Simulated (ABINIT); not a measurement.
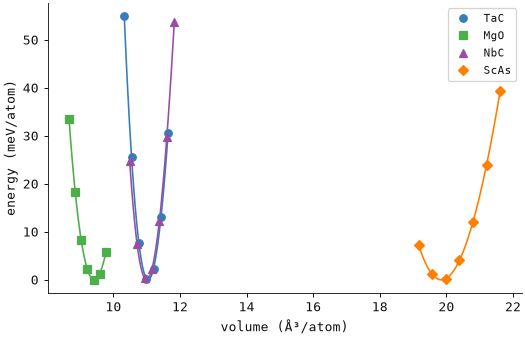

The plot gives the computed energy against volume, with one curve for each compound, for MgO, NbC, ScAs and TaC (all in space group Fm-3m (No. 225)).

Method: plane-wave DFT, no spin polarisation; energies at scaled volumes of the given cell, shape and fractions fixed, counted from the fit's minimum, third-order Birch-Murnaghan fit (ABINIT 10.8.3). Level: revPBE with D4.

occupations Fermi–Dirac; smearing width 0.05 eV; potentials JTH PAW PBE v2.0.

Settings that differ: TaC: wave cutoff 517 eV, k mesh 10×10×10; MgO: wave cutoff 626 eV, k mesh 11×11×11; NbC: wave cutoff 544 eV, k mesh 10×10×10; ScAs: wave cutoff 408 eV, k mesh 8×8×8.

Order the curves by fitted equilibrium volume, smallest first.

Answer. MgO 9.424, NbC 10.996, TaC 11.044, ScAs 19.852 Å³/atom.

Order the curves by fitted bulk modulus, smallest first.

Answer. ScAs 92.7, MgO 150.4, NbC 311.1, TaC 333.0 GPa.

Limits of the calculation: pressures at fixed basis lie under the slope of the energies.

Time and hardware: 4 timed runs behind this (revPBE+D4 equation of state; inputs of 2 atoms) needed 1.7 to 3 min of wall time each, on one thread of Arm Neoverse V2 or Intel Xeon Platinum 8259CL (Skylake/Cascade Lake). The hosts were shared with other jobs, which can slow a run.
